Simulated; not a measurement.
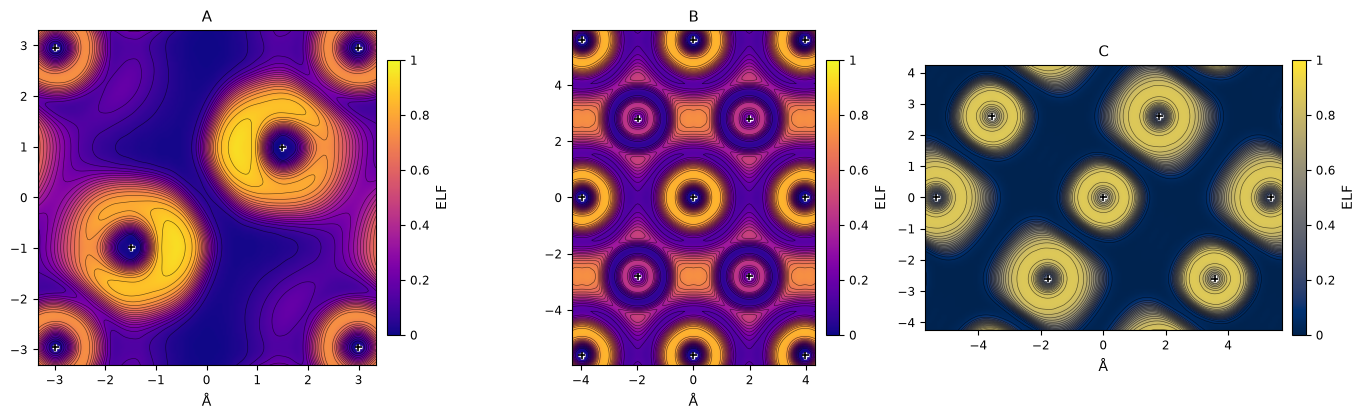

The electron localisation function of 3 systems, each on a plane through atoms (crosses mark nuclei in the plane).

All numbers below come from an electronic-structure code, DFT, LDA, PAW with the program's default frozen-core files, scalar-relativistic.

System 1: TaS$_{2}$, the (110) plane of the conventional cell. Space group P-3m1; computed pressure about −6 GPa in this cell; computed without spin polarisation.

```xyz
3
Lattice="3.4157 0.0000 0.0000 -1.7079 2.9581 0.0000 0.0000 0.0000 5.9749" Properties=species:S:1:pos:R:3 pbc="T T T"
Ta    0.0000    0.0000    0.0000
S     0.0000    1.9721    1.4937
S     1.7079    0.9860    4.4812
```

System 2: LaMg, the (101̄) plane of the conventional cell. Space group Pm-3m; computed pressure about −3 GPa in this cell; computed without spin polarisation.

```
La Mg
1.0
     3.96500    0.00000    0.00000
     0.00000    3.96500    0.00000
     0.00000    0.00000    3.96500
La Mg
1 1
Direct
  0.50000 0.50000 0.50000
  0.00000 0.00000 0.00000
```

System 3: KCl, the (110) plane of the conventional cell. Space group R-3m; changed on purpose from its base cell (equal xy, yz and zx shear strains of -2 %, PAW files); computed pressure about −2 GPa in this cell.

```xyz
6
Lattice="3.1877 0.0000 -3.1877 -3.1877 3.1877 0.0000 6.1860 6.1860 6.1860" Properties=species:S:1:pos:R:3 pbc="T T T"
K     0.0000    0.0000    0.0000
K     3.1245    3.1245   -0.0632
K     3.0614    6.2491    3.0614
Cl   -0.0316    3.1561   -0.0315
Cl    3.0930    3.0930    3.0930
Cl    6.2175    6.2175    3.0298
```

**Match each panel to its system.**

Panel A is system 1, TaS$_{2}$: the plane holds Ta and S. Ta–S (2.47 Å): the ELF peaks at about 0.85 in the valence shell of S, 0.8 Å from its nucleus, and is about 0.40 at the midpoint. Panel B is system 2, LaMg: the plane holds La and Mg. La–Mg (3.43 Å): the ELF is about 0.15 at the midpoint; no localised pair shows between them. Panel C is system 3, KCl: the plane holds K and Cl. K–Cl (3.16 Å): the ELF is about 0.10 at the midpoint (a closed-shell, largely ionic contact).

Timing: 3 timed runs behind this (inputs of 2 to 3 atoms) needed 3.6 to 12 s of wall time each, on one thread of Arm Neoverse V1 or Arm Neoverse V2. Launch command of the longest: `dft run input.yaml --threads 1 --pin off --max-ram 3072MiB --backend cpu --events-out ev --progress --plain --runs-dir out`. The hosts were shared, and the program was a development build.
